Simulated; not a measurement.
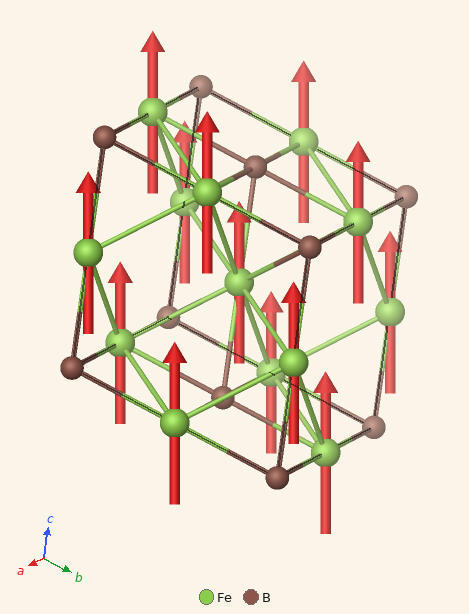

Crystal structure, ball-and-stick style, seen slightly off an axis. The edges of the simulation cell are marked. Arrows are the site magnetic moments above 0.25 μB (those induced on non-metal atoms are left out); longer means larger, and red and blue are up and down (without spin-orbit coupling the axis itself is arbitrary).

This is the state reached for Fe2B. Electronic-structure method: DFT PBEsol, scalar-relativistic, plane waves, PAW. Parameters: a kinetic-energy cutoff of 420 eV, 10×10×10 k-mesh, Gaussian smearing of 0.1 eV, collinear spins.

**Which kind of magnetic order is this?**

Ferromagnetic (within this cell). Site moments: 4 Fe +1.8 μB. The net spin moment of the whole cell is 7.5 μB, including what lies between the atoms and on sites without an arrow.

Starting structure: a structure as deposited in the Crystallography Open Database. It was relaxed with DFT PBEsol, scalar-relativistic, plane waves, PAW under a constraint or pressure on the cell, so some stress remains.

At this level of theory the run's own cell isn't at rest (compressed, at 5 GPa), so its distances can differ from those at equilibrium, the more so the softer the solid, and its magnetic state may change on relaxation.

Time and hardware: the run behind this (6 atoms in its input) took 62 s (wall time) on one thread of Intel Xeon 6975P-C (Granite Rapids), with a peak memory of 0.7 GiB. Command: `dft run input.yaml --threads 1 --pin off --max-ram 2560MiB --backend cpu --events-out ev --progress --plain --runs-dir out`. The host was shared, and the program was a development build.
